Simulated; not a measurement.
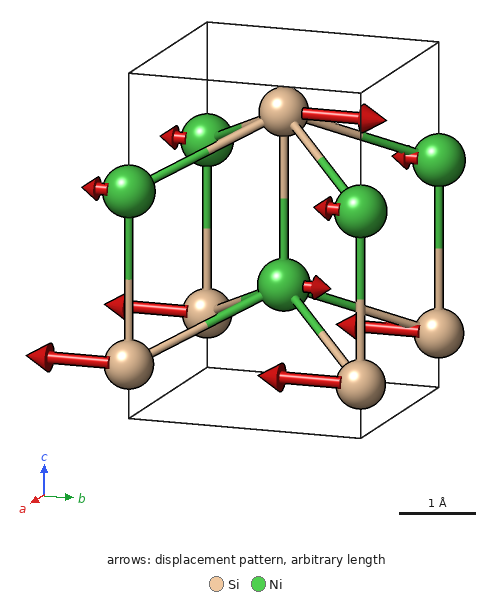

One vibrational mode of a crystal of SiNi at the zone centre. The red arrows give the relative displacements of the atoms. The picture is a ball-and-stick view of the cell of the calculation, seen slightly off an axis.

Computed with an electronic-structure code, DFT PBE, scalar-relativistic, plane waves, PAW. (plane-wave cutoff 420 eV; k-point mesh 14 × 12 × 10; occupations fermi dirac; smearing width 0.15 eV; no spin polarisation)

The frequencies depend somewhat on the k-mesh and the smearing.

### Describe the mode and give its frequency.

This is the B₃g mode at 9.2 THz, optical level 7 of 9, counted from below, Raman-active by symmetry. All motion is along b; atoms of one kind move against one another, with no net shift of any sublattice; the kinetic energy is shared as Si 82 %, Ni 18 %.

Limits of the set-up: an element that often carries a moment was run without spin polarisation.

A run of the PBE phonon calculation behind this took 2.3 min on 2 threads of Arm Neoverse V1, with a peak memory of 1.6 GiB. The host was shared with other jobs. The program was a development build.
